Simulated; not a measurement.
```
CELL_PARAMETERS angstrom
2.64919 0.00000 0.00000
-1.32460 2.29427 0.00000
0.00000 0.00000 12.71958
ATOMIC_POSITIONS crystal
Mn 0.33333 0.66667 0.16667
Mn 0.00000 0.00000 0.50000
Mn 0.66667 0.33333 0.83333
Ir 0.00000 0.00000 0.00000
Ir 0.66667 0.33333 0.33333
Ir 0.33333 0.66667 0.66667
```

Space group R-3m; a cell that goes back to a database of computed crystals (as listed there, or changed since), not necessarily the ambient phase; computed pressure about −17 GPa in this cell; spin-polarised.

All numbers below come from an electronic-structure code, DFT, LDA, PAW with the program's default frozen-core files, scalar-relativistic.

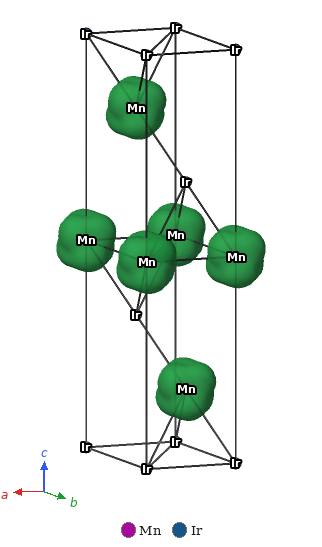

MnIr. Isosurface of the magnetisation density (up minus down) at +0.04 e/Å³ (green), seen at an oblique angle. Sticks mark near contacts.

The density is the valence pseudo-density of a PAW calculation; it isn't the true density close to the nuclei.

Which atoms carry the moments, and with what signs?

Answer. The largest spin moments sit on Mn: +0.7 μB (×3) in one cell of 6 atoms: parallel main moments, as the calculation's own cell holds one site of this kind. The cell of the calculation (2 atoms) carries 0.7 μB of net spin moment.

The run behind this (2 atoms in its input) needed 19 s of wall time on 2 threads of Arm Neoverse V1, with a peak memory of 0.44 GiB. The command was `dft run input.yaml --threads 2 --pin off --max-ram 5120MiB --backend cpu --events-out ev --progress --plain --runs-dir out`. The host was shared with other jobs. The program was a development build.
